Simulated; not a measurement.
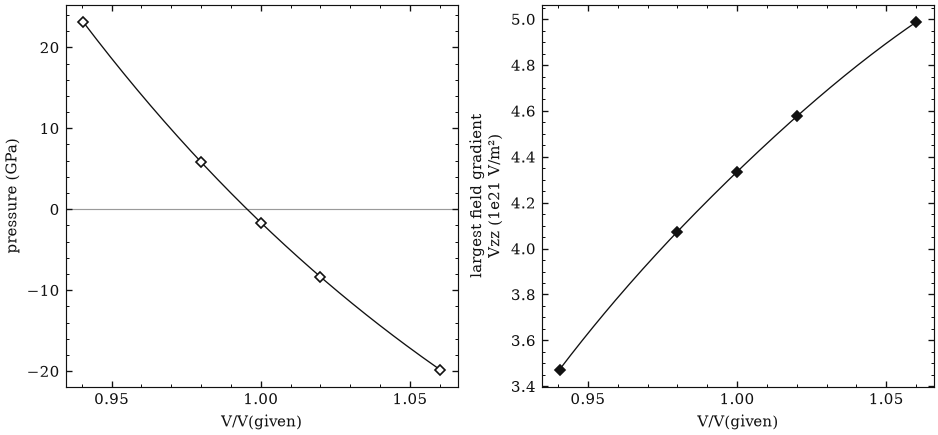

Plotted: pressure and largest field gradient Vzz against V/V(given) for TaN, space group P-6m2 (No. 187).

Cell as given: a = 2.940 Å, b = 2.940 Å, c = 2.890 Å, α = 90.00°, β = 90.00°, γ = 120.00°; 2 atoms.

How it was computed, with an electronic-structure code: periodic Kohn-Sham DFT of a crystal at fixed atoms, scaled to the stated factor times the given cell; pressure positive in compression. Level: r2SCAN.

method frozen-core PAW; relativity scalar; k mesh 13×13×11; occupations Fermi–Dirac; smearing width 0.05 eV; wave cutoff 500 eV; PAW set soft_2.

V(given) is 10.82 Å³/atom.

Give the values behind the plot as a table.

```
V/V(given)  pressure (GPa)  largest field gradient Vzz (1e21 V/m²)
     0.941            23.1                                   3.473
     0.980             5.8                                   4.074
     1.000            -1.6                                   4.335
     1.020            -8.4                                   4.576
     1.060           -19.8                                   4.987
```

Note: PAW files made with PBE; field gradient without spin-orbit coupling on heavy atoms; no gap: field gradients move with the k mesh; no spin-orbit coupling on heavy atoms; the atomic fractions, and in a volume scan the shape, are frozen while scaling, which makes layered, chain and framework solids too stiff.

Timing: 5 timed runs behind this (inputs of 2 atoms) took 15 to 51 s of wall time each (median 17 s), on one thread (processor not recorded). The program was a development build.
